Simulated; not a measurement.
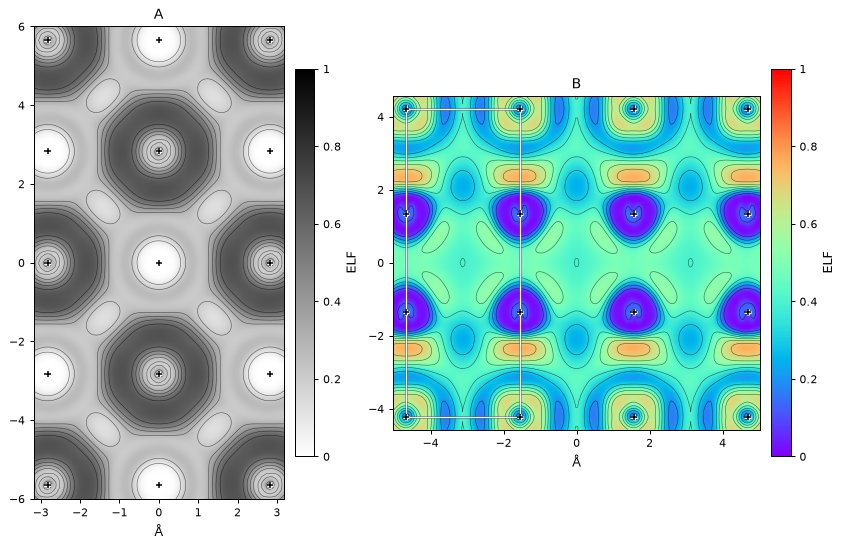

The ELF of 2 systems, each on a plane through atoms (crosses mark nuclei in the plane).

Level of theory: Kohn-Sham DFT of a periodic cell, PBEsol, built-in PAW.

System 1: Al$_{2}$Ru, the (010) plane of the conventional cell. Space group I4/mmm; a structure from a database of computed crystals, not necessarily the ambient phase.

System 2: InAs, the (100) plane of the conventional cell. Space group Fm-3m; a structure from a database of computed crystals, not necessarily the ambient phase.

Which map belongs to which system?

Answer. Panel A is system 2, InAs: the plane holds In and As. In–As (2.83 Å): the ELF is about 0.45 at the midpoint and 0.20 at its lowest between the atoms. Panel B is system 1, Al$_{2}$Ru: the plane holds Ru and Al. Al–Al (2.69 Å): the ELF is about 0.45 at the midpoint.

Wall-clock times: PBEsol single point (3 atoms), 5 s; PBEsol cell relaxation (2 atoms), 5.2 s. They ran on 2 threads of Arm Neoverse V1. Each time covers all that its run computed. The hosts were shared, and the program was a development build.
